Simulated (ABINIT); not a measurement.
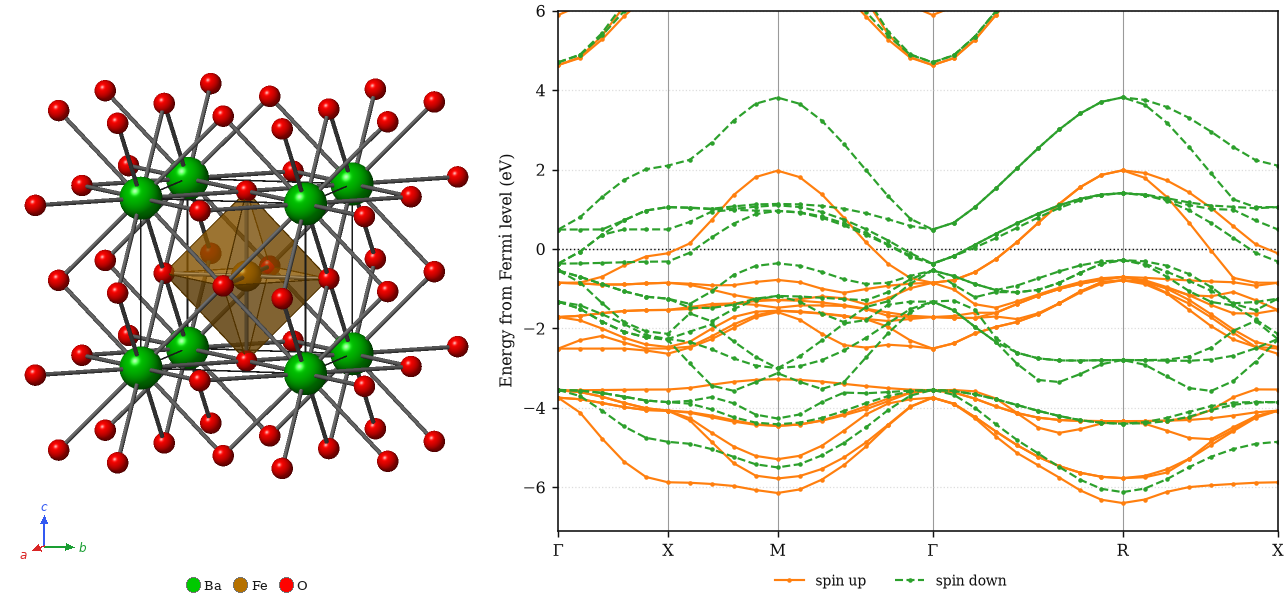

What does this figure show?

Band structure of cubic perovskite-type BaFeO₃, space group Pm-3m, 5 atoms in the cell (cubic a = 4.020 Å), beside the structure. Method: PBEsol, JTH PAW PBE v2.0, collinear spin, ferromagnetic start, no spin-orbit coupling, 5×5×5 k mesh, 707 eV cutoff, Fermi-Dirac smearing of 0.05 eV (ABINIT 10.8.3 (patched build)). Energies are counted from the Fermi level.

A metal: 2 spin-up and 3 spin-down bands cross the Fermi level along this path. Bands cross the Fermi level on every line of the path. At X the nearest levels lie 0.11 eV below and 0.49 eV above the Fermi level.

The run ends ferromagnetic, with 3.76 μB a cell. This set's barium file shifts pressures by 1.5 GPa and gaps by 0.1 eV against other sets. The PAW data sets were made with another functional. A cell with one magnetic atom can't hold antiferromagnetic order, which such compounds often take. Semilocal functionals often make such compounds metallic where correlation or magnetic order opens a gap, which also shifts bond lengths. The k mesh is thin for a metal, so its Fermi level is uncertain by some hundredths of an eV. The cell is at −12 GPa in this functional. Bands are joined in order of energy, so crossings between the computed points show as kinks or gaps.

The PBEsol band structure behind this (5 atoms in its input) took 7.7 min of wall time on one thread of Intel Xeon Platinum 8259CL (Skylake/Cascade Lake). Command: `abinit run.abi > log 2>&1`. The host was shared with other jobs.
